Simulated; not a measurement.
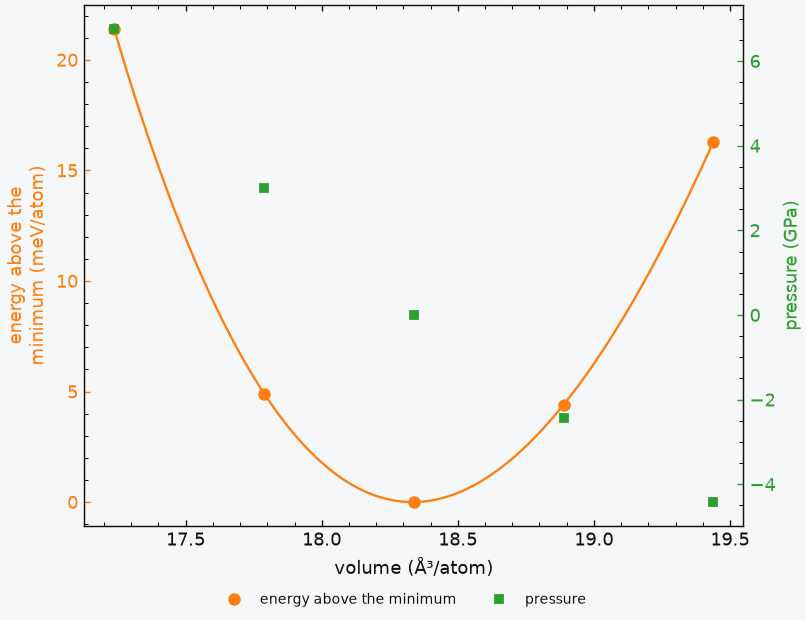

The picture above shows the energy above the minimum and pressure against volume for InAg₃, space group Pm-3m (No. 221).

Starting cell:
```cif
data_structure
_symmetry_space_group_name_H-M 'P 1'
_symmetry_Int_Tables_number 1
_cell_length_a 4.1861
_cell_length_b 4.1861
_cell_length_c 4.1861
_cell_angle_alpha 90.000
_cell_angle_beta 90.000
_cell_angle_gamma 90.000
_cell_volume 73.35
loop_
_atom_site_label
_atom_site_type_symbol
_atom_site_fract_x
_atom_site_fract_y
_atom_site_fract_z
_atom_site_occupancy
In1 In 0.00000 0.00000 0.00000 1
Ag1 Ag 0.00000 0.50000 0.50000 1
Ag2 Ag 0.50000 0.00000 0.50000 1
Ag3 Ag 0.50000 0.50000 0.00000 1
```

How it was computed, with an electronic-structure code: third-order Birch-Murnaghan fit to density functional energies at scaled volumes of the given relaxed cell, shape and atoms relaxed at each volume; energies count from the fitted minimum; plane waves with PAW datasets, Γ-centred k mesh. Level: r2SCAN, no spin polarisation.

wave cutoff 500 eV; k mesh 10×10×10; occupations Gaussian; smearing width 0.1 eV.

### How stiff is the solid, and where is its volume at rest?

A third-order Birch–Murnaghan fit gives V0 = 18.33 Å³/atom, B0 = 90.2 GPa and B′ = 6.2.

### Read off the course of the pressure.

It falls from 6.76 GPa at volume 17.238 Å³/atom to −4.42 GPa at 19.439 Å³/atom, and changes sign near 18.34 Å³/atom.

### Is there a gap?

No, the levels on the k mesh show a metal at every point.

Wall times with 4 atoms in the input, where recorded: r2SCAN single point (4 runs), 21 to 25 s each; r2SCAN cell relaxation, 1.9 min. They ran on one thread of Arm Neoverse V1. Launch command: `dft run input.yaml --threads 1 --pin off --max-ram 2560MiB --backend cpu --events-out ev --progress --plain --runs-dir out`. This isn't a like-for-like benchmark. The hosts were shared, and the program was a development build.
